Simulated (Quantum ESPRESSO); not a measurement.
## Ag₂O: 7 runs along one coordinate

System: Ag₂O (Pn-3m, 6 atoms in the cell).
Method: Kohn-Sham DFT of a periodic cell, PBEsol, GBRV 1.5 PBEsol, no spin polarisation (Quantum ESPRESSO 7.5).

The 7 runs differ only in the geometry, by an even scaling of the cell at fixed fractional positions. The structure derives from an entry of the Crystallography Open Database.

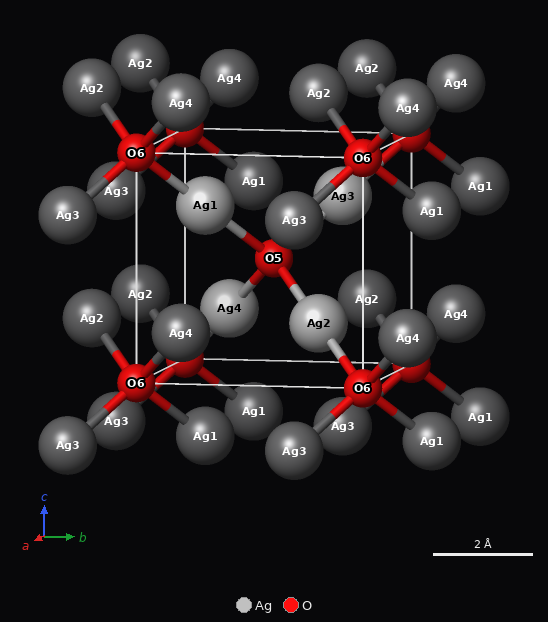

Figure 1. The structure of run 4 (ball-and-stick view of the cell of the calculation, seen slightly off an axis; neighbours outside the cell are drawn fainter; atoms are numbered from 1 in the order of the input). An atom can appear more than once, as a periodic image.

## Input of run 4
```
&CONTROL
  calculation = 'scf'
  prefix = 'pwscf'
  outdir = './tmp'
  pseudo_dir = './pseudo'
  tstress = .true.
  disk_io = 'nowf'
/
&SYSTEM
  ibrav = 0
  nat = 6
  ntyp = 2
  ecutwfc = 56
  ecutrho = 448
  nbnd = 57
  occupations = 'smearing'
  smearing = 'fd'
  degauss = 0.00367493
/
&ELECTRONS
  conv_thr = 1.2d-09
  electron_maxstep = 120
  mixing_beta = 0.5
/
ATOMIC_SPECIES
Ag   107.8682 ag_pbesol_v1.4.uspp.F.UPF
O     15.9990 o_pbesol_v1.2.uspp.F.UPF
CELL_PARAMETERS angstrom
   4.7180000000    0.0000000000    0.0000000000
   0.0000000000    4.7180000000    0.0000000000
   0.0000000000    0.0000000000    4.7180000000
ATOMIC_POSITIONS crystal
Ag     0.7500000000    0.2500000000    0.7500000000
Ag     0.7500000000    0.7500000000    0.2500000000
Ag     0.2500000000    0.7500000000    0.7500000000
Ag     0.2500000000    0.2500000000    0.2500000000
O      0.5000000000    0.5000000000    0.5000000000
O      0.0000000000    0.0000000000    0.0000000000
K_POINTS automatic
6 6 6 0 0 0
```

Command:
```bash
OMP_NUM_THREADS=1 mpirun -n 2 pw.x -nk 2 -in pw.in > pw.out
```

Run 3 differs from it as follows:
```diff
-   4.7180000000    0.0000000000    0.0000000000
-   0.0000000000    4.7180000000    0.0000000000
-   0.0000000000    0.0000000000    4.7180000000
+   4.6863346164    0.0000000000    0.0000000000
+   0.0000000000    4.6863346164    0.0000000000
+   0.0000000000    0.0000000000    4.6863346164
```

## Results, with one run withheld

| run | volume per atom (Å³) | free energy per atom, from the lowest run given (meV) | pressure (GPa) |
| --- | --- | --- | --- |
| 1 | 16.453 | 19.46 | 5.88 |
| 2 | 16.803 | 8.27 | 3.51 |
| 3 | 17.153 | ? | ? |
| 4 | 17.503 | 0.00 | −0.43 |
| 5 | 17.853 | 1.85 | −2.06 |
| 6 | 18.204 | 7.04 | −3.50 |
| 7 | 18.554 | 15.25 | −4.76 |

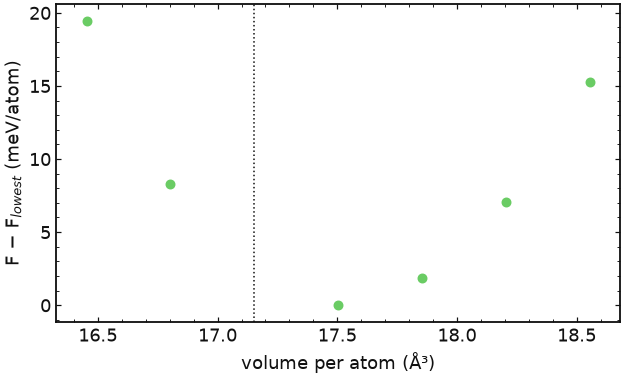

Figure 2. Free energy per atom of the runs given; the dotted line marks run 3.

Fit the runs given and predict run 3.

A cubic polynomial in V^(−2/3) (the Birch–Murnaghan form), fitted to the 6 runs given, misses them by at most 0.02 meV per atom. With x = V^(−2/3) − 0.14816 Å⁻², it reads F = 0.016786 − 178.66 x + 4.8594e+05 x² + 1.9717e+06 x³ (meV per atom). At run 3 it gives 1.98 meV per atom, and the run itself gives 1.99. The slope of the fit gives a pressure −dF/dV of 1.85 GPa there, and the run prints 1.42 GPa. The two needn't agree exactly: the fit is approximate, and the printed stress is taken on a finite basis. The fit has its minimum at 17.502 Å³ per atom, where V d²F/dV² gives 87.2 GPa: the bulk modulus at this level, since symmetry fixes the shape and the positions.

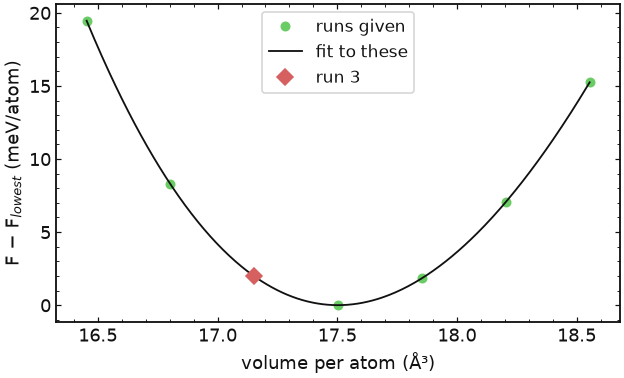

Figure 3. The fit and the withheld run.

## Some lines of the output (run 3)
```
[...]
     total energy              =   -1243.72504566 Ry
     total energy              =   -1245.75226466 Ry
     total energy              =   -1246.36278537 Ry
     total energy              =   -1246.38372271 Ry
     total energy              =   -1246.38624690 Ry
     total energy              =   -1246.38637954 Ry
     total energy              =   -1246.38638421 Ry
     total energy              =   -1246.38638497 Ry
     total energy              =   -1246.38638498 Ry
     the Fermi energy is    11.2912 ev
!    total energy              =   -1246.38638498 Ry
     The total energy is F=E-TS. E is the sum of the following terms:
     Computing stress (Cartesian axis) and pressure
          total   stress  (Ry/bohr**3)                   (kbar)     P=       14.20
```

Run times: 7 timed runs behind this (PBEsol single point; inputs of 6 atoms) took 57 to 80 s of wall time each (median 63 s), on 2 MPI ranks of Intel Xeon Platinum 8375C (Ice Lake). The hosts were shared with other jobs.
